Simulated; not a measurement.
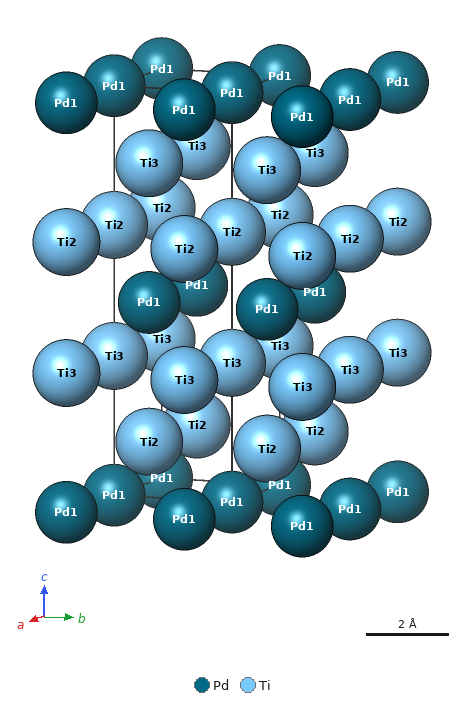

Figure 1. The structure as given in the input (spheres-only view of the cell 2 times as large as that of the calculation, set on its symmetry axes, repeated 2 × 2 × 1, seen slightly off an axis; atoms are numbered from 1 in the order of the input).

# What a change does: single-point calculation on Ti$_{2}$Pd

System: Ti$_{2}$Pd (I4/mmm, 3 atoms in the cell).
Method of run A: Kohn-Sham DFT of a periodic cell, PBEsol, all-electron LAPW, scalar-relativistic, no spin polarisation.

The structure derives from an entry of the Crystallography Open Database. Text and figures count atoms from 1; the logs count them from 0 in places.

Input file, run A:
```yaml
crystal:
  lattice:
    - [-1.5552320863, 1.5552320863, 5.060292361]
    - [1.5552320863, -1.5552320863, 5.060292361]
    - [1.5552320863, 1.5552320863, -5.060292361]
  atoms:
    - { symbol: Pd, position: [0.0, 0.0, 0.0] }
    - { symbol: Ti, position: [0.66, 0.66, 0.0] }
    - { symbol: Ti, position: [0.34, 0.34, 0.0] }
kpoints:
  mp_grid: { grid: [12, 12, 12] }
scf:
  occupations: { method: fermi_dirac, width: 0.05 }
hamiltonian:
  xc: pbesol
  pseudopotentials: { kind: all_electron, lapw: { basis_error: 0.002 } }
output:
  forces: true
  stress: true
  eigenvalues: true
```

Launched with:
```bash
dft run input.yaml --threads 2 --pin off --max-ram 6144MiB --backend cpu --events-out ev --progress --plain --runs-dir out
```

Hardware: 2 threads of AMD EPYC (Zen 3), 64 GiB of memory available, shared host.

Output, shortened to warnings, some set-up lines, iterations and results (run A):
```
Basis set: ecut = 238.22874954275403 eV, 385 PW (Γ), FFT grids on a1+a3, a2+a3, a3, exchange–correlation at level 2
Symmetry: 16 space group operations
k-points: 163 of 1728
Initial density: superposition of atomic densities (chi_scale 0.1, normalization cell, long waves kept (reshape's long-wave potential 0.01 eV rms))
[...]
SCF iter   1: F=—  HF=-183666.241533 eV  |F-HF|=—  |Δ(HF+E_count)|=         —  Δρ=1.93e-1  dr2=5.71e1  ethr=1.00e-1  ⟨swp⟩=2.1  Hψ=20069  notcnv=0
SCF iter   2: F=—  HF=-183690.267292 eV  |F-HF|=—  |Δ(HF+E_count)|=    2.40e1  Δρ=1.46e-1  dr2=2.73e1  ethr=1.00e-1  ⟨swp⟩=3.0  Hψ=14483  notcnv=0
SCF iter   3: F=—  HF=-183662.550814 eV  |F-HF|=—  |Δ(HF+E_count)|=    2.77e1  Δρ=7.56e-2  dr2=5.44e0  ethr=6.49e-2  ⟨swp⟩=2.1  Hψ=13864  notcnv=0
SCF iter   4: F=—  HF=-183658.147750 eV  |F-HF|=—  |Δ(HF+E_count)|=    4.40e0  Δρ=6.18e-2  dr2=5.58e0  ethr=1.29e-2  ⟨swp⟩=3.0  Hψ=14758  notcnv=0
SCF iter   5: F=—  HF=-183657.050738 eV  |F-HF|=—  |Δ(HF+E_count)|=    1.10e0  Δρ=1.27e-2  dr2=2.40e-1  ethr=5.73e-4  ⟨swp⟩=2.0  Hψ=22572  notcnv=0
SCF iter   6: F=—  HF=-183656.976019 eV  |F-HF|=—  |Δ(HF+E_count)|=   7.47e-2  Δρ=3.59e-3  dr2=1.75e-2  ethr=5.71e-4  ⟨swp⟩=2.0  Hψ=13722  notcnv=0
SCF iter   7: F=—  HF=-183656.980659 eV  |F-HF|=—  |Δ(HF+E_count)|=   4.64e-3  Δρ=4.48e-3  dr2=2.57e-2  ethr=4.17e-5  ⟨swp⟩=2.0  Hψ=13153  notcnv=0
SCF iter   8: F=—  HF=-183656.972464 eV  |F-HF|=—  |Δ(HF+E_count)|=   8.19e-3  Δρ=1.34e-3  dr2=1.95e-3  ethr=4.17e-5  ⟨swp⟩=2.0  Hψ=13132  notcnv=0
SCF iter   9: F=—  HF=-183656.971887 eV  |F-HF|=—  |Δ(HF+E_count)|=   5.77e-4  Δρ=2.77e-4  dr2=7.02e-5  ethr=4.64e-6  ⟨swp⟩=2.0  Hψ=13126  notcnv=0
SCF iter  10: F=—  HF=-183656.971874 eV  |F-HF|=—  |Δ(HF+E_count)|=   1.30e-5  Δρ=7.45e-5  dr2=6.31e-6  ethr=1.67e-7  ⟨swp⟩=2.0  Hψ=13122  notcnv=0
SCF iter  11: F=—  HF=-183656.971873 eV  |F-HF|=—  |Δ(HF+E_count)|=   9.83e-7  Δρ=3.93e-5  dr2=1.83e-6  ethr=1.50e-8  ⟨swp⟩=2.0  Hψ=13125  notcnv=0
SCF iter  12: F=—  HF=-183656.971873 eV  |F-HF|=—  |Δ(HF+E_count)|=   4.74e-7  Δρ=1.22e-5  dr2=1.96e-7  ethr=4.35e-9  ⟨swp⟩=2.0  Hψ=13123  notcnv=0
SCF iter  13: F=-183656.971873 eV  HF=-183656.971873 eV  |F-HF|=9.49e-9  |Δ(HF+E_count)|=   4.42e-8  Δρ=1.92e-6  dr2=5.62e-9  ethr=4.67e-10  ⟨swp⟩=2.0  Hψ=13123  notcnv=0
SCF 1 converged in 13 iterations: F = -183656.971873 eV  dr2 = 5.62e-9
SCF converged after 13 iterations
Free energy (F): -183656.971873 eV
Harris-Foulkes:  -183656.971873 eV  (|F-HF|=9.49e-9)
Internal energy: -183656.954037 eV  (E = F + TS)
E sigma→0 (E₀):  -183656.962955 eV
Entropy (-TS):   -0.017836 eV (-5.945 meV/atom)
Fermi energy:    16.464327 eV
--- Per-component energies (eV) ---
  E_band       = -460.449121
  E_kinetic    = 190069.250956
  E_xc         = -6097.900512
  E_electrostatic = -367628.304482  (all electrons and nuclei)
  E_smearing   = -0.017836  (= −TS)
  E_closure    = 0.000000  (closes the sum)
  E_atoms      = -183636.757816  (free atoms, spherical and without spin; not in F)
  Σ components = -183656.971873   (vs F -183656.971873, Δ=0.00e0)
  Basis errors (estimates in eV, not in F): energy 4.6e-4 per atom: plane waves 3.2e-4 (1.7e-4 summed), levels above the bands 2.4e-20, relativity 8.7e-9, radial functions 1.3e-4, core shells 3.3e-6; eigenvalues (radial functions only) 2.5e-6; not estimated: angular momenta, meshes, grids; target …
--- Forces (eV/Å), atoms counted from 1 ---
  atom   1  Pd    -0.00000000     0.00000000     0.00000000
  atom   2  Ti     0.00000000     0.00000000     0.55098579
  atom   3  Ti     0.00000000     0.00000000    -0.55098579
  max |Σ_I F_I| component: 1.11e-16 eV/Å
--- Stress (GPa, compression-positive) ---
       -5.763724      -0.000000       0.000000
       -0.000000      -5.763724       0.000000
        0.000000       0.000000      -6.867289
  P = ⅓ Tr σ = -6.1316 GPa (-61.316 kbar)
```

The input of run B differs as follows (lines with − go, lines with + come):
```diff
-  xc: pbesol
+  xc: lda
```

What does this change do to the results?

The total energies belong to different methods, so their difference says nothing on which is more stable or more accurate. The pressure goes from −6.13 to −10.65 GPa. The largest force goes from 0.551 to 0.486 eV/Å. The functional changes from PBEsol to LDA. Along LDA, PBEsol, PBE and RPBE the binding weakens and the preferred volume grows, so the same cell is under more pressure with the later ones. The SCF takes 12 iterations against 13.

Output, shortened to warnings, some set-up lines, iterations and results (run B):
```
Basis set: ecut = 237.90316665323707 eV, 385 PW (Γ), FFT grids on a1+a3, a2+a3, a3, exchange–correlation at level 2
Symmetry: 16 space group operations
k-points: 163 of 1728
Initial density: superposition of atomic densities (chi_scale 0.1, normalization cell, long waves kept (reshape's long-wave potential 0.01 eV rms))
[...]
SCF iter   1: F=—  HF=-183556.785040 eV  |F-HF|=—  |Δ(HF+E_count)|=         —  Δρ=1.88e-1  dr2=5.38e1  ethr=1.00e-1  ⟨swp⟩=2.1  Hψ=20122  notcnv=0
SCF iter   2: F=—  HF=-183580.295240 eV  |F-HF|=—  |Δ(HF+E_count)|=    2.35e1  Δρ=1.44e-1  dr2=2.65e1  ethr=1.00e-1  ⟨swp⟩=3.0  Hψ=14401  notcnv=0
SCF iter   3: F=—  HF=-183553.533358 eV  |F-HF|=—  |Δ(HF+E_count)|=    2.68e1  Δρ=7.54e-2  dr2=5.45e0  ethr=6.31e-2  ⟨swp⟩=2.1  Hψ=13864  notcnv=0
SCF iter   4: F=—  HF=-183548.950831 eV  |F-HF|=—  |Δ(HF+E_count)|=    4.58e0  Δρ=5.47e-2  dr2=4.39e0  ethr=1.30e-2  ⟨swp⟩=3.0  Hψ=14670  notcnv=0
SCF iter   5: F=—  HF=-183548.027820 eV  |F-HF|=—  |Δ(HF+E_count)|=   9.23e-1  Δρ=1.01e-2  dr2=1.52e-1  ethr=3.63e-4  ⟨swp⟩=2.0  Hψ=22681  notcnv=0
SCF iter   6: F=—  HF=-183547.978312 eV  |F-HF|=—  |Δ(HF+E_count)|=   4.95e-2  Δρ=2.94e-3  dr2=1.12e-2  ethr=3.61e-4  ⟨swp⟩=2.0  Hψ=13584  notcnv=0
SCF iter   7: F=—  HF=-183547.982082 eV  |F-HF|=—  |Δ(HF+E_count)|=   3.77e-3  Δρ=3.85e-3  dr2=1.89e-2  ethr=2.68e-5  ⟨swp⟩=2.0  Hψ=13142  notcnv=0
SCF iter   8: F=—  HF=-183547.975951 eV  |F-HF|=—  |Δ(HF+E_count)|=   6.13e-3  Δρ=1.09e-3  dr2=1.27e-3  ethr=2.68e-5  ⟨swp⟩=2.0  Hψ=13132  notcnv=0
SCF iter   9: F=—  HF=-183547.975585 eV  |F-HF|=—  |Δ(HF+E_count)|=   3.66e-4  Δρ=1.88e-4  dr2=2.58e-5  ethr=3.03e-6  ⟨swp⟩=2.0  Hψ=13129  notcnv=0
SCF iter  10: F=—  HF=-183547.975582 eV  |F-HF|=—  |Δ(HF+E_count)|=   2.33e-6  Δρ=4.74e-5  dr2=2.23e-6  ethr=6.14e-8  ⟨swp⟩=2.0  Hψ=13128  notcnv=0
SCF iter  11: F=—  HF=-183547.975582 eV  |F-HF|=—  |Δ(HF+E_count)|=   3.23e-7  Δρ=2.50e-5  dr2=7.05e-7  ethr=5.30e-9  ⟨swp⟩=2.0  Hψ=13130  notcnv=0
SCF iter  12: F=-183547.975582 eV  HF=-183547.975582 eV  |F-HF|=3.88e-8  |Δ(HF+E_count)|=   1.80e-7  Δρ=6.26e-6  dr2=4.72e-8  ethr=1.68e-9  ⟨swp⟩=2.0  Hψ=13127  notcnv=0
SCF 1 converged in 12 iterations: F = -183547.975582 eV  dr2 = 4.72e-8
SCF converged after 12 iterations
Free energy (F): -183547.975582 eV
Harris-Foulkes:  -183547.975582 eV  (|F-HF|=3.88e-8)
Internal energy: -183547.957238 eV  (E = F + TS)
E sigma→0 (E₀):  -183547.966410 eV
Entropy (-TS):   -0.018344 eV (-6.115 meV/atom)
Fermi energy:    16.273280 eV
--- Per-component energies (eV) ---
  E_band       = -464.438252
  E_kinetic    = 189905.711794
  E_xc         = -5987.016771
  E_electrostatic = -367466.652261  (all electrons and nuclei)
  E_smearing   = -0.018344  (= −TS)
  E_closure    = 0.000000  (closes the sum)
  E_atoms      = -183526.602184  (free atoms, spherical and without spin; not in F)
  Σ components = -183547.975582   (vs F -183547.975582, Δ=0.00e0)
  Basis errors (estimates in eV, not in F): energy 4.5e-4 per atom: plane waves 3.4e-4 (1.8e-4 summed), levels above the bands 2.7e-20, relativity 4.2e-9, radial functions 1.1e-4, core shells 3.2e-6; eigenvalues (radial functions only) 2.5e-6; not estimated: angular momenta, meshes, grids; target …
--- Forces (eV/Å), atoms counted from 1 ---
  atom   1  Pd    -0.00000000     0.00000000     0.00000000
  atom   2  Ti    -0.00000000     0.00000000     0.48628814
  atom   3  Ti    -0.00000000     0.00000000    -0.48628814
  max |Σ_I F_I| component: 1.67e-16 eV/Å
--- Stress (GPa, compression-positive) ---
      -10.276874       0.000000       0.000000
        0.000000     -10.276874       0.000000
        0.000000       0.000000     -11.385050
  P = ⅓ Tr σ = -10.6463 GPa (-106.463 kbar)
```

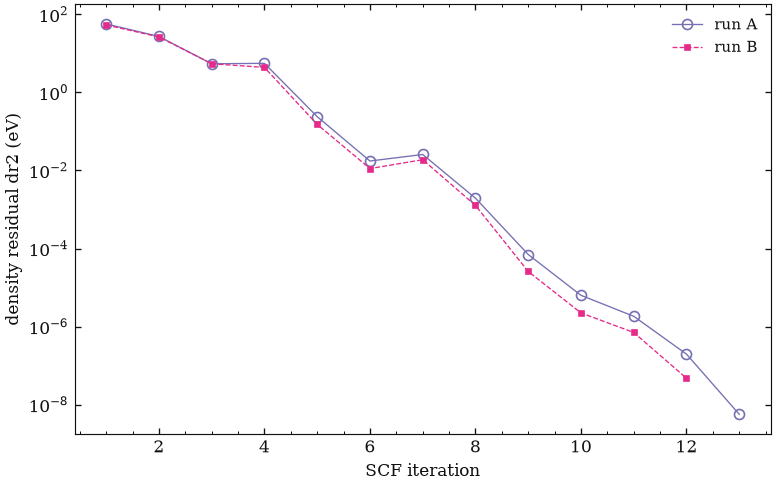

Figure 2. Convergence of the two runs: density residual dr2 against the SCF iteration. Run A takes 13 iterations in all, and run B takes 12.

The two runs side by side:

| quantity | run A | run B |
| --- | --- | --- |
| outcome | converged | converged |
| free energy per atom (eV) | −61218.9906 | −61182.6585 |
| energy per atom, smearing taken to zero (eV) | −61218.9877 | −61182.6555 |
| gap on the mesh (eV) | 0.00 | 0.00 |
| pressure (GPa) | −6.13 | −10.65 |
| largest force (eV/Å) | 0.551 | 0.486 |
| SCF iterations | 13 | 12 |
| irreducible k-points | 163 | 163 |
| plane waves at Γ | 385 | 385 |
| wall time (shared host) | 39 s | 38 s |

For run A: The cell is under a tension of 6.1 GPa at this level, so it is not at its volume of zero pressure. For run B: The cell is under a tension of 10.6 GPa at this level, so it is not at its volume of zero pressure.
